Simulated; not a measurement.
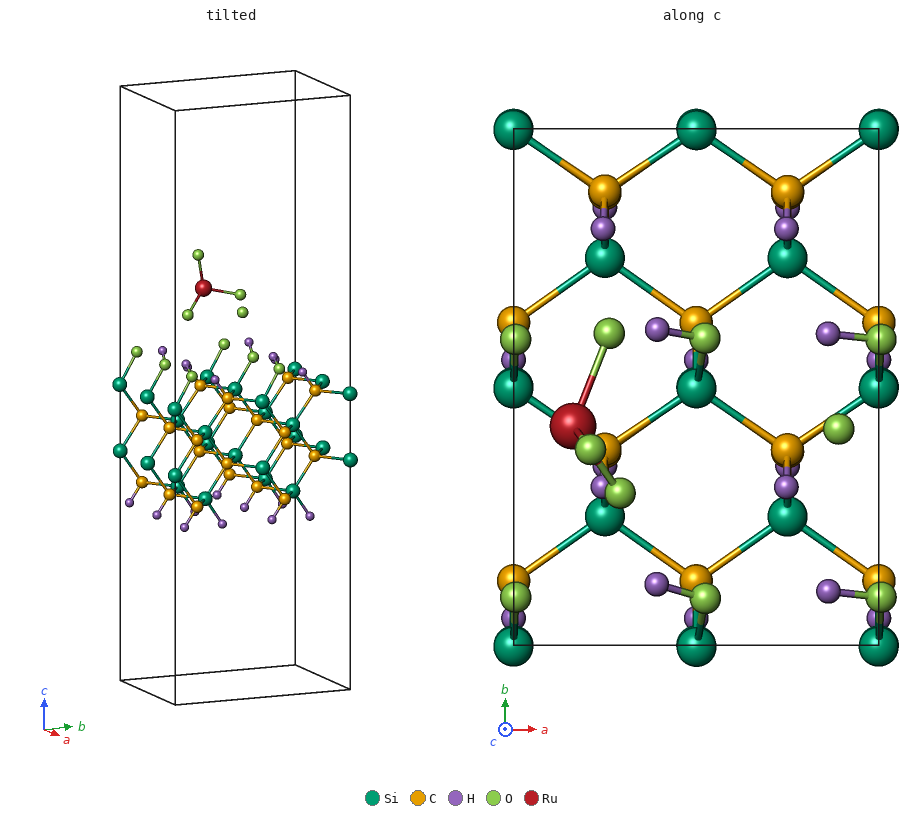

We look at a ball-and-stick model of the crystal slightly off an axis and along the c axis. Lines trace the edges of the simulation cell.

In words:

Its composition is Si$_{16}$H$_{16}$RuC$_{16}$O$_{8}$. With Z = 1, the cell contains 16 Si, 16 H, 1 Ru, 16 C, 8 O. Around each Ru lie four O in a tetrahedral arrangement.

Starting structure: a structure as deposited in the Crystallography Open Database, from which, or from its relaxed cell, a slab was cut and an adsorbate added. The atoms were relaxed in a fixed cell with DFT PBE+D3(BJ), scalar-relativistic, plane waves, PAW, but for 16 held in place.

Timing: the PBE+D3(BJ) relaxation behind this took 16 min (wall time) on 4 threads of Intel Xeon Platinum 8259CL (Skylake/Cascade Lake). Shared host; development build.
